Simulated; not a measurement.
# MoWS4: reference runs

Reference runs on MoWS4: the cell as given and a disturbed copy.

Program: an electronic-structure code. These are calculated values, not measurements. Logs are shortened: lines on timing, memory, paths and dates and some standing lists are left out, and cuts for length are marked.

## Step 1: Starting point

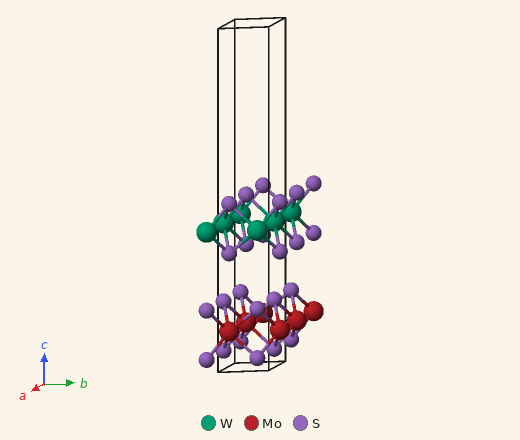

The structure, seen slightly off an axis (tungsten teal, molybdenum red, sulfur purple).

## Step 2: Single point, PBE

input.yaml

```yaml
crystal:
  lattice:
    - [3.184888917, 0.0, 0.0]
    - [-1.5924444585, 2.7581947103, 0.0]
    - [0.0, 0.0, 21.6140785979]
  atoms:
    - { symbol: W, position: [0.6666666667, 0.3333333333, 0.45078614] }
    - { symbol: Mo, position: [0.3333333333, 0.6666666667, 0.15108382] }
    - { symbol: S, position: [0.3333333333, 0.6666666667, 0.37864326] }
    - { symbol: S, position: [0.6666666667, 0.3333333333, 0.22283273] }
    - { symbol: S, position: [0.6666666667, 0.3333333333, 0.07936176] }
    - { symbol: S, position: [0.3333333333, 0.6666666667, 0.52289728] }
hamiltonian:
  xc: pbe
  pseudopotentials: { kind: paw }
kpoints:
  mp_grid: { grid: [10, 10, 2] }
scf:
  occupations: { method: fermi_dirac, width: 0.05 }
output:
  forces: true
  stress: true
  eigenvalues: true
```

Potentials or basis: built-in PAW.

Started as:

```console
dft run input.yaml --threads 2 --pin off --max-ram 5120MiB --backend cpu --events-out ev --progress --plain --runs-dir out
```

The log of the run:

```text
Warning: RAYON_NUM_THREADS=2 ignored (pool sized by the plan → 2); use --threads N
Engine: dft, x86_64-unknown-linux-gnu
Pseudopotentials: kind: paw
Pseudopotential: W, paw, valence charge 14, recommended cutoff 420 eV (normal), W.paw
Pseudopotential: Mo, paw, valence charge 14, recommended cutoff 420 eV (normal), Mo.paw
Pseudopotential: S, paw, valence charge 6, recommended cutoff 420 eV (normal), S.paw
Functional definition: PBE
  parameter kappa = 0.804
  parameter beta = 0.06672455060314922
  exchange = pbe_x(kappa = kappa, mu = beta*pi^2/3)
  correlation = pbe_c(beta = beta)
Crystal: 6 atoms, lattice volume = 189.870 Å³
Basis set: ecut = 420 eV, 3721 PW (Γ), exchange–correlation on 48×48×300 points (8 copies of the dense FFT grid, shifted against one another)
Bands: 32, of which v1, the nominal top of the filled ones, is band 26 counted from 1 (25 counted from 0)
Symmetry: 6 space group operations
Space group: P3m1 (ITA 156), of the structure as read, at distance tolerance 5.7e-5 Å
k-points: 28 of 200 (time reversal used)
Non-local potential: W, projectors of the file, l = 0: 3, l = 1: 2, l = 2: 2, l = 3: 1
Non-local potential: Mo, projectors of the file, l = 0: 3, l = 1: 2, l = 2: 2, l = 3: 1
Non-local potential: S, projectors of the file, l = 0: 2, l = 1: 2, l = 2: 2
PAW form: soft (Blöchl's): semilocal exchange-correlation on the pseudo side does not see the compensation charge
PAW one-centre angular grid: W, 590 points (default); XC on 64 Gauss nodes
PAW one-centre angular grid: Mo, 590 points (default); XC on 64 Gauss nodes
PAW one-centre angular grid: S, 110 points (default); XC on 64 Gauss nodes
Initial density: superposition of atomic densities (neutral atoms: chi_scale 0, normalization atom), corrected by the library's trained network
Initial wavefunctions: pseudopotential atomic-orbital guess
Functional: x = pbe(κ = 0.804, μ = 0.2195149727645171), c = pbe(β = 0.06672455060314922)
SCF iter   1: F=—  HF=-18954.229191 eV  |F-HF|=—  |Δ(HF+E_count)|=         —  Δρ=4.32e-3  dr2=6.60e-2  ethr=1.77e-3  ⟨swp⟩=8.7  Hψ=4737  notcnv=0
preconditioner: auto → none  [insulator: Δε(μ)=1.432 eV  Ē_g=8.019 eV  σ=0.050 eV  W_gap=1.00  n_scr=14 (ndim 8)  ℏωp=16.2 eV  f_vac=0.411  D(μ)=0.00/eV (n_scr^D=0)  ε∞_Penn≈5.1]
SCF iter   2: F=—  HF=-18954.303493 eV  |F-HF|=—  |Δ(HF+E_count)|=   7.43e-2  Δρ=6.34e-3  dr2=7.27e-1  ethr=1.27e-4  ⟨swp⟩=4.1  Hψ=2267  notcnv=0  defer=14
SCF iter   3: F=—  HF=-18954.237346 eV  |F-HF|=—  |Δ(HF+E_count)|=   6.61e-2  Δρ=2.38e-3  dr2=5.38e-2  ethr=1.27e-4  ⟨swp⟩=4.0  Hψ=2157  notcnv=0  defer=12
SCF iter   4: F=—  HF=-18954.233557 eV  |F-HF|=—  |Δ(HF+E_count)|=   3.79e-3  Δρ=1.64e-3  dr2=4.68e-3  ethr=1.03e-4  ⟨swp⟩=2.0  Hψ=1303  notcnv=0  defer=16
SCF iter   5: F=—  HF=-18954.235592 eV  |F-HF|=—  |Δ(HF+E_count)|=   2.04e-3  Δρ=5.49e-4  dr2=2.36e-4  ethr=8.99e-6  ⟨swp⟩=2.1  Hψ=1274  notcnv=0  defer=16
SCF iter   6: F=—  HF=-18954.235967 eV  |F-HF|=—  |Δ(HF+E_count)|=   3.75e-4  Δρ=2.29e-4  dr2=3.92e-4  ethr=4.54e-7  ⟨swp⟩=3.1  Hψ=1783  notcnv=0  defer=16
SCF iter   7: F=—  HF=-18954.235946 eV  |F-HF|=—  |Δ(HF+E_count)|=   2.17e-5  Δρ=6.90e-5  dr2=4.83e-6  ethr=4.54e-7  ⟨swp⟩=2.0  Hψ=1176  notcnv=0  defer=16
SCF iter   8: F=—  HF=-18954.235802 eV  |F-HF|=—  |Δ(HF+E_count)|=   1.44e-4  Δρ=2.01e-5  dr2=1.29e-6  ethr=9.29e-9  ⟨swp⟩=2.5  Hψ=1654  notcnv=0  defer=14
SCF iter   9: F=—  HF=-18954.235802 eV  |F-HF|=—  |Δ(HF+E_count)|=   2.54e-7  Δρ=1.43e-5  dr2=1.01e-6  ethr=2.48e-9  ⟨swp⟩=2.2  Hψ=1298  notcnv=0  defer=14
SCF iter  10: F=—  HF=-18954.235802 eV  |F-HF|=—  |Δ(HF+E_count)|=   7.60e-9  Δρ=6.52e-6  dr2=1.57e-7  ethr=1.95e-9  ⟨swp⟩=2.0  Hψ=1010  notcnv=0  defer=14
SCF iter  11: F=-18954.235802 eV  HF=-18954.235802 eV  |F-HF|=1.76e-8  |Δ(HF+E_count)|=   8.64e-8  Δρ=2.16e-6  dr2=1.42e-8  ethr=1.92e-10  ⟨swp⟩=8.7  Hψ=3965  notcnv=0
SCF 1 converged in 11 iterations: F = -18954.235802 eV  dr2 = 1.42e-8
SCF converged after 11 iterations
Free energy (F): -18954.235802 eV
Harris-Foulkes:  -18954.235802 eV  (|F-HF|=1.76e-8)
Internal energy: -18954.235802 eV  (E = F + TS)
E sigma→0 (E₀):  -18954.235802 eV
Entropy (-TS):   -0.000000 eV (-0.000 meV/atom)
Fermi energy:    4.412840 eV
--- Per-component energies (eV) ---
  E_band       = -717.252404
  E_kinetic    = 1321.647907
  E_local      = -24074.110754  (includes V_loc(G=0)·N_el)
  E_nonlocal   = 256.437968
  E_hartree    = 11443.369971
  E_xc         = -840.336294
  E_vxc        = -819.562148  (∫ρ·V_xc dr)
  E_paw        = -14164.644004  (= ΣΔE_a)
  E_vpaw       = -288.414324  (= ΣTr[D̂ρ^β])
  E_aug_tail   = -0.000017  (compensation charges beyond the density's cutoff)
  E_ewald      = 7103.399422
  E_smearing   = -0.000000  (= −TS)
  E_closure    = -0.000000  (closes the sum)
  Σ components = -18954.235802   (vs F -18954.235802, Δ=0.00e0)
--- Forces (eV/Å), atoms counted from 1 ---
  atom   1  W      0.00000000    -0.00000000     0.00433308
  atom   2  Mo     0.00000000    -0.00000000    -0.00707896
  atom   3  S     -0.00000000     0.00000000    -0.21288999
  atom   4  S      0.00000000    -0.00000000     0.18274690
  atom   5  S     -0.00000000    -0.00000000    -0.23237326
  atom   6  S      0.00000000     0.00000000     0.26526630
  max |Σ_I F_I| component: 4.07e-6 eV/Å
--- Stress (GPa, compression-positive) ---
        0.562477      -0.000000      -0.000000
        0.000000       0.562477       0.000000
       -0.000000       0.000000       1.482054
  P = ⅓ Tr σ = 0.8690 GPa (8.690 kbar)
--- Band table (eV; the first three rows and the last of 28) ---
  k-point 0: bands = ["-70.4013", "-57.5261", "-34.6809", "-34.5335", "-34.5335", "-31.6646", "-31.4629", "-31.4629", "-11.2467", "-10.7800", "-9.5892", "-9.4143", "-2.8612", "-2.2567", "0.6305", "0.6305", "0.6610", "0.6610", "1.1427", "1.7821", "1.7821", "1.8768", "1.8768", "1.9329", "3.2931", "3.8031", "6.0974", "6.0974", "6.3717", "6.3717", "6.4288", "6.4288"]
  k-point 1: bands = ["-70.4013", "-57.5261", "-34.6809", "-34.5335", "-34.5335", "-31.6646", "-31.4629", "-31.4629", "-11.2467", "-10.7800", "-9.5892", "-9.4143", "-2.8612", "-2.2567", "0.6305", "0.6305", "0.6610", "0.6610", "1.1427", "1.7821", "1.7821", "1.8768", "1.8768", "1.9329", "3.2932", "3.8031", "6.0974", "6.0974", "6.3717", "6.3717", "6.4287", "6.4287"]
  k-point 2: bands = ["-70.3997", "-57.5226", "-34.6751", "-34.5660", "-34.5410", "-31.6574", "-31.4993", "-31.4712", "-11.0831", "-10.6335", "-9.5293", "-9.3575", "-2.6708", "-2.0918", "0.2194", "0.3464", "0.7091", "0.7906", "0.8146", "1.0944", "1.5546", "1.6272", "2.0378", "2.3769", "3.2371", "3.6265", "5.9379", "6.0238", "6.2079", "6.2827", "6.3343", "6.3496"]
  k-point 27: bands = ["-70.3829", "-57.4849", "-34.7967", "-34.7258", "-34.6126", "-31.7584", "-31.6756", "-31.5813", "-8.8716", "-8.7148", "-8.6975", "-8.5811", "-2.1620", "-2.0159", "-1.9876", "-1.5023", "-0.7528", "-0.4972", "-0.3207", "-0.1558", "0.2231", "0.4051", "1.2700", "1.3693", "3.1825", "3.3789", "5.1064", "5.5253", "6.4126", "6.7311", "7.0262", "7.4261"]
```

Run time: 7.3 s. Hardware: 2 threads of Intel Xeon Platinum 8223CL at 3.00GHz (Skylake/Cascade Lake), shared host; peak memory 0.52 GiB.

What came out:

* Free energy: -18954.2358 eV
* Largest force: 0.265 eV/Å
* Band gap on the k mesh: 1.30 eV, indirect (least direct gap 1.73 eV)

Forces in eV/Å, atoms in the order of the input:
```
W    0.000  0.000  0.004
Mo   0.000  0.000 -0.007
S    0.000  0.000 -0.213
S    0.000  0.000  0.183
S    0.000  0.000 -0.232
S    0.000  0.000  0.265
```

Caveat: spin-orbit coupling is left out, which moves the levels of the heavy elements. A k mesh can miss the band edges.

## Step 3: Single point, PBE (atoms moved at random, drawn with an rms of 0.05 Å)

input.yaml

```yaml
crystal:
  lattice:
    - [3.184888917, 0.0, 0.0]
    - [-1.5924444585, 2.7581947103, 0.0]
    - [0.0, 0.0, 21.6140785979]
  atoms:
    - { symbol: W, position: [0.660236, 0.335484, 0.451333] }
    - { symbol: Mo, position: [0.331464, 0.663223, 0.150499] }
    - { symbol: S, position: [0.325563, 0.688505, 0.376987] }
    - { symbol: S, position: [0.663988, 0.330281, 0.222306] }
    - { symbol: S, position: [0.673893, 0.332647, 0.080366] }
    - { symbol: S, position: [0.345681, 0.672258, 0.523835] }
hamiltonian:
  xc: pbe
  pseudopotentials: { kind: paw }
kpoints:
  mp_grid: { grid: [10, 10, 2] }
scf:
  occupations: { method: fermi_dirac, width: 0.05 }
output:
  forces: true
  stress: true
  eigenvalues: true
  write_density: true
  write_potential: true
  elf: true
  volumetric_format: npy
```

Potentials or basis: built-in PAW.

Started as:

```console
dft run input.yaml --threads 2 --pin off --max-ram 5120MiB --backend cpu --events-out ev --progress --plain --runs-dir out
```

The log of the run:

```text
Warning: RAYON_NUM_THREADS=2 ignored (pool sized by the plan → 2); use --threads N
[... 10 set-up lines as earlier in the session ...]
Crystal: 6 atoms, lattice volume = 189.870 Å³
Basis set: ecut = 420 eV, 3721 PW (Γ), exchange–correlation on 48×48×300 points (8 copies of the dense FFT grid, shifted against one another)
Bands: 32, of which v1, the nominal top of the filled ones, is band 26 counted from 1 (25 counted from 0)
Symmetry: 1 space group operations
Space group: P1 (ITA 1), of the structure as read, at distance tolerance 5.7e-5 Å
k-points: 104 of 200 (time reversal used)
[... 10 set-up lines as earlier in the session ...]
SCF iter   1: F=—  HF=-18954.166655 eV  |F-HF|=—  |Δ(HF+E_count)|=         —  Δρ=4.37e-3  dr2=7.97e-2  ethr=1.77e-3  ⟨swp⟩=8.7  Hψ=17615  notcnv=0
preconditioner: auto → none  [insulator: Δε(μ)=1.394 eV  Ē_g=7.991 eV  σ=0.050 eV  W_gap=1.00  n_scr=14 (ndim 8)  ℏωp=16.2 eV  f_vac=0.410  D(μ)=0.00/eV (n_scr^D=0)  ε∞_Penn≈5.1]
SCF iter   2: F=—  HF=-18954.268349 eV  |F-HF|=—  |Δ(HF+E_count)|=   1.02e-1  Δρ=7.26e-3  dr2=1.04e0  ethr=1.53e-4  ⟨swp⟩=4.2  Hψ=8708  notcnv=0  defer=58
SCF iter   3: F=—  HF=-18954.172862 eV  |F-HF|=—  |Δ(HF+E_count)|=   9.55e-2  Δρ=2.28e-3  dr2=3.97e-2  ethr=1.53e-4  ⟨swp⟩=4.3  Hψ=8280  notcnv=0  defer=54
SCF iter   4: F=—  HF=-18954.170953 eV  |F-HF|=—  |Δ(HF+E_count)|=   1.91e-3  Δρ=1.68e-3  dr2=7.12e-3  ethr=7.64e-5  ⟨swp⟩=2.2  Hψ=4974  notcnv=0  defer=60
SCF iter   5: F=—  HF=-18954.172375 eV  |F-HF|=—  |Δ(HF+E_count)|=   1.42e-3  Δρ=5.84e-4  dr2=2.41e-4  ethr=1.37e-5  ⟨swp⟩=2.0  Hψ=4553  notcnv=0  defer=60
SCF iter   6: F=—  HF=-18954.172757 eV  |F-HF|=—  |Δ(HF+E_count)|=   3.81e-4  Δρ=1.95e-4  dr2=2.08e-4  ethr=4.63e-7  ⟨swp⟩=3.0  Hψ=6745  notcnv=0  defer=60
SCF iter   7: F=—  HF=-18954.172760 eV  |F-HF|=—  |Δ(HF+E_count)|=   3.29e-6  Δρ=7.95e-5  dr2=1.04e-5  ethr=4.01e-7  ⟨swp⟩=2.0  Hψ=4179  notcnv=0  defer=60
SCF iter   8: F=—  HF=-18954.172583 eV  |F-HF|=—  |Δ(HF+E_count)|=   1.78e-4  Δρ=2.47e-5  dr2=1.60e-6  ethr=2.00e-8  ⟨swp⟩=2.2  Hψ=5232  notcnv=0  defer=60
SCF iter   9: F=—  HF=-18954.172583 eV  |F-HF|=—  |Δ(HF+E_count)|=   3.12e-7  Δρ=1.34e-5  dr2=5.96e-7  ethr=3.08e-9  ⟨swp⟩=2.2  Hψ=4834  notcnv=0  defer=60
SCF iter  10: F=-18954.172583 eV  HF=-18954.172583 eV  |F-HF|=1.29e-7  |Δ(HF+E_count)|=   1.03e-7  Δρ=5.27e-6  dr2=4.00e-8  ethr=1.92e-10  ⟨swp⟩=14.4  Hψ=30315  notcnv=0
SCF 1 converged in 10 iterations: F = -18954.172583 eV  dr2 = 4.00e-8
WARN: The output density's exchange-correlation potential varies sharply where the density is thin. Do not read a vacuum level from v_tot or v_xc, or from such a field of the output density. On a cell that repeats whose density bears no net charge and no dipole along the vacuum's axis use v_es (v_loc + v_h of the components); under efield.dipole_correction with no amplitude use v_es + v_field, which holds any external_charges[].barrier, or the levels of the report's work_function block, which leave it out; under a non-zero efield.amplitude the vacuum is tilted and has no level; on a cell that repeats and bears such a dipole with no correction it is tilted too, and efield.dipole_correction with no amplitude gives each side of its ramp a level where efield: is served; in a cell that repeats whose density bears a net charge (total_charge, or a fill off its count) it is curved and has none; of a slab under crystal.periodic whose density bears no net charge use v_es, which has a level on each side, short of where the two are joined; of another it falls or rises all the way out and has none; of a slab beside external_charges read slab_vacuum_level instead, which it has where they leave it neutral. The grid or the basis barely resolves most such structure, and the values can differ between equally converged runs; as a rule a tighter scf.convergence.dr2_threshold does not remove it. Where the density itself ripples (under the LDA too) a higher basis.ecutwfc lessens it. The files hold the spikes' plane waves up to the density's cutoff. Files: v_tot_of_output_density and the like, and their columns of v_z.tsv (output.write_potential); v_xc_of_output_density and the like, and their columns of v_comp_z.tsv (output.write_potential_components). Measured: with its Gaussian average of σ = 0.25 Å subtracted twice, the exchange-correlation potential is over 0.1 eV at 216 of the grid points where the equally averaged density (valence and model cores) is under 1e-3 e/Å³, and 0.201 eV at the most among them, at an averaged density of 1.2e-7 e/Å³. The input density's (outcome.potential() and, of a run that writes arrays, v_tot and v_xc) is over 0.1 eV, so measured, at 3 points of its own thin density, 0.144 eV at the most. See output.write_potential in the manual, Limitations
SCF converged after 10 iterations
Free energy (F): -18954.172583 eV
Harris-Foulkes:  -18954.172583 eV  (|F-HF|=1.29e-7)
Internal energy: -18954.172583 eV  (E = F + TS)
E sigma→0 (E₀):  -18954.172583 eV
Entropy (-TS):   -0.000000 eV (-0.000 meV/atom)
Fermi energy:    4.353051 eV
--- Per-component energies (eV) ---
  E_band       = -717.048734
  E_kinetic    = 1321.064216
  E_local      = -24002.097508  (includes V_loc(G=0)·N_el)
  E_nonlocal   = 256.460884
  E_hartree    = 11407.601438
  E_xc         = -840.106067
  E_vxc        = -819.264226  (∫ρ·V_xc dr)
  E_paw        = -14164.617292  (= ΣΔE_a)
  E_vpaw       = -288.408216  (= ΣTr[D̂ρ^β])
  E_aug_tail   = -0.000017  (compensation charges beyond the density's cutoff)
  E_ewald      = 7067.521762
  E_smearing   = -0.000000  (= −TS)
  E_closure    = 0.000000  (closes the sum)
  Σ components = -18954.172583   (vs F -18954.172583, Δ=0.00e0)
--- Forces (eV/Å), atoms counted from 1 ---
  atom   1  W      0.25477927     0.59461798    -0.58356018
  atom   2  Mo     0.23685950     0.09860268     0.56433649
  atom   3  S      0.28042691    -0.51131430     0.57812990
  atom   4  S      0.01996985    -0.01131433     0.22880309
  atom   5  S     -0.25921757    -0.08456302    -0.85225250
  atom   6  S     -0.53281500    -0.08602679     0.06447382
  max |Σ_I F_I| component: 6.94e-5 eV/Å
--- Stress (GPa, compression-positive) ---
        0.293313      -0.008353      -0.713977
       -0.008353       0.518123       0.657965
       -0.713977       0.657965       1.015407
  P = ⅓ Tr σ = 0.6089 GPa (6.089 kbar)
--- Band table (eV; the first three rows and the last of 104) ---
  k-point 0: bands = ["-70.4129", "-57.5390", "-34.6830", "-34.5301", "-34.5250", "-31.6827", "-31.4870", "-31.4829", "-11.1228", "-10.8547", "-9.5819", "-9.4215", "-2.8078", "-2.3126", "0.5252", "0.5455", "0.7473", "0.8335", "1.1097", "1.6412", "1.7455", "1.8709", "1.9758", "2.1704", "3.3146", "3.7429", "6.0195", "6.1137", "6.1823", "6.4104", "6.4289", "6.4840"]
  k-point 1: bands = ["-70.4129", "-57.5390", "-34.6830", "-34.5301", "-34.5250", "-31.6827", "-31.4870", "-31.4829", "-11.1228", "-10.8547", "-9.5819", "-9.4215", "-2.8078", "-2.3126", "0.5252", "0.5455", "0.7473", "0.8335", "1.1097", "1.6412", "1.7455", "1.8709", "1.9758", "2.1704", "3.3146", "3.7428", "6.0195", "6.1137", "6.1823", "6.4104", "6.4289", "6.4840"]
  k-point 2: bands = ["-70.4113", "-57.5354", "-34.6773", "-34.5615", "-34.5331", "-31.6754", "-31.5212", "-31.4939", "-10.9598", "-10.7074", "-9.5205", "-9.3665", "-2.6147", "-2.1478", "0.2213", "0.4114", "0.6401", "0.7009", "0.9241", "1.0993", "1.4530", "1.8904", "2.0161", "2.3965", "3.2589", "3.5631", "5.8840", "6.0602", "6.1615", "6.1989", "6.3202", "6.4076"]
  k-point 103: bands = ["-70.3964", "-57.5014", "-34.8535", "-34.6232", "-34.6040", "-31.8589", "-31.6063", "-31.5728", "-9.0362", "-9.0029", "-8.7828", "-8.7396", "-2.8459", "-2.4991", "-1.5871", "-1.4801", "-0.9032", "-0.7139", "0.0174", "0.2243", "1.4028", "1.5266", "2.2351", "2.3046", "2.6943", "2.7169", "5.5305", "6.0653", "6.4165", "6.8286", "7.1480", "7.5394"]
```

It took 33 s on 2 threads of Intel Xeon Platinum 8223CL at 3.00GHz (Skylake/Cascade Lake), shared host; peak memory 0.78 GiB.

What came out:

* Free energy: -18954.1726 eV
* Largest force: 0.895 eV/Å
* Band gap on the k mesh: 1.30 eV, indirect (least direct gap 1.61 eV)

Forces on the atoms (eV/Å):
```
W    0.255  0.595 -0.584
Mo   0.237  0.099  0.564
S    0.280 -0.511  0.578
S    0.020 -0.011  0.229
S   -0.259 -0.085 -0.852
S   -0.533 -0.086  0.064
```

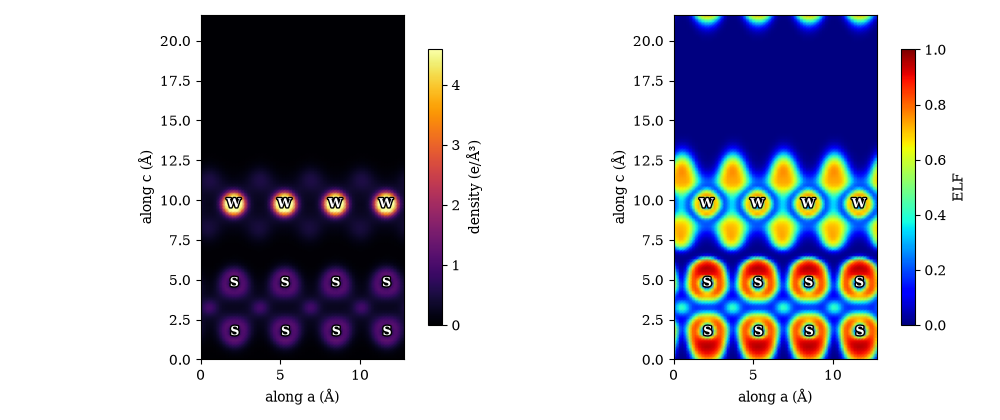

Density (left) and ELF (right) in the ac plane at y = 0.330 (fractional), which holds W and S. Only atoms in the plane are labelled; the density scale stops at 4.59 e/Å³. Both are smooth PAW fields of the valence electrons: close to the nuclei they are not physical.

The highest ELF values outside the cores: 0.96 beside S, off the lines to its neighbours, 1.0 Å from S; 0.87 on the S–W line, 0.8 Å from S; 0.87 in the shell around S, 0.8 Å from S.

Caveat: spin-orbit coupling is left out, which moves the levels of the heavy elements. A k mesh can miss the band edges.
